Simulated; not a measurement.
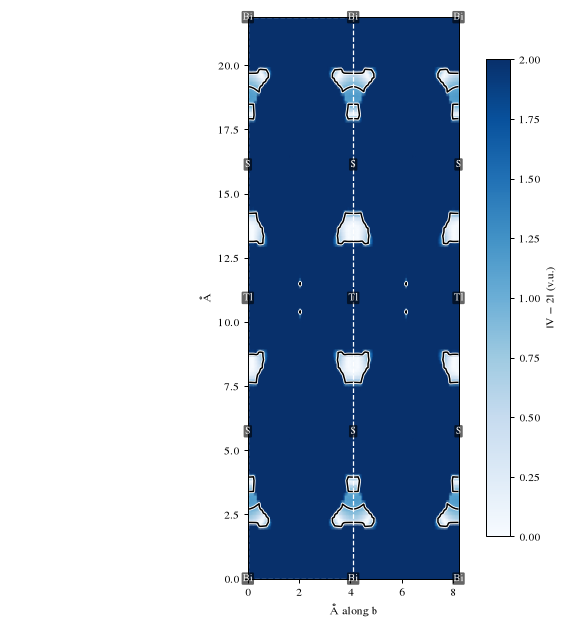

Bond-valence mismatch |V − 2| for Mg2+ in TlBiS2 in space group R-3m on the section x = 0.000 (parallel to b and c; the dashed line is one cell); the black line is the 1 v.u. contour, and values above the scale's top are cut off.

At each point the valence sum V of a Mg2+ ion is computed from the anions within 5 Å (s = exp((R0 − d)/b), R0 fitted to published crystal structures with b = 0.37 Å; R0: Mg2+–S 2.186 Å). Points too close to the other cations are excluded (2.1 Å from Tl, 2.1 Å from Bi). Mg2+ is a guest here, not part of the formula. This is an empirical screen for pathways, not an energy calculation.

Source of the atomic positions: a calculation's input that goes back to an entry of the Crystallography Open Database (an earlier step may have relaxed or displaced it).

Space group R-3m:H (No. 166). a = 4.104 Å, b = 4.104 Å, c = 21.872 Å, α = 90.00°, β = 90.00°, γ = 120.00°
| atom | site | symmetry | x | y | z |
| --- | --- | --- | --- | --- | --- |
| Tl | 3b | -3m | 0.3333 | 0.6667 | 0.1667 |
| Bi | 3a | -3m | 0.0000 | 0.0000 | 0.0000 |
| S | 6c | 3m | 0.0000 | 0.0000 | 0.2624 |

**In the whole crystal, how are the regions below 1 v.u. connected?**

The regions form a two-dimensional network in layers parallel to (001).

**At which mismatch do paths open?**

From a mismatch of about 0.85 v.u. the regions form a two-dimensional network in layers parallel to (001). No third dimension opens below 1.4 v.u. These are grid estimates, good to about 0.1 v.u.

The PBE single point behind this (4 atoms in its input) needed 22 s of wall time on one thread (processor not recorded). The program was a development build.
